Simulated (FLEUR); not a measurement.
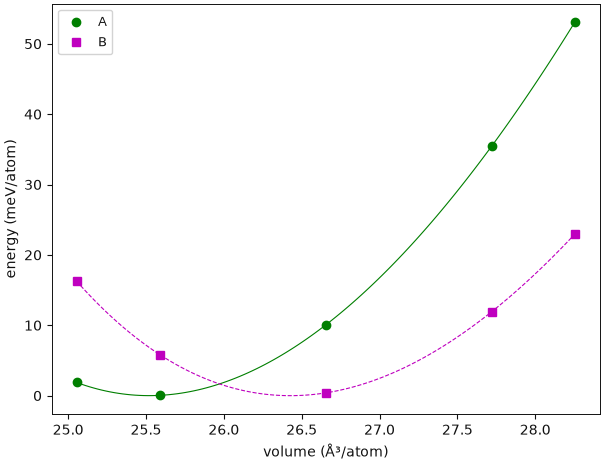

The figure compares two calculations of the energy against volume, each curve from its own zero. The first is for Sb, space group P6_3/mmc (No. 194).

The cell holds 2 atoms.

How it was computed, with FLEUR MaX-R8.1 (later development tree): all-electron LAPW DFT, no spin polarisation; energies at scaled volumes of the given cell, shape and fractions fixed, counted from the fit's minimum, third-order Birch-Murnaghan fit. Level: LDA.

k mesh 9×9×5; occupations Fermi–Dirac; smearing width 0.05 eV; potentials all electron; program settings basis FLAPW, kmax 4.1 1/bohr.

In the second, the level changes from LDA to SCAN.

### Which of A and B is the second calculation, and what did the change do?

B. The equilibrium volume rises from 25.52 to 26.43 Å³/atom (+3.6 %) and the bulk modulus falls from 68.5 to 66.1 GPa (−3.5 %).

For both, limits of the calculation: the atomic fractions, and in a volume scan the shape, are frozen while scaling, which makes layered, chain and framework solids too stiff.

V0 and the bulk modulus come from third-order Birch–Murnaghan fits.
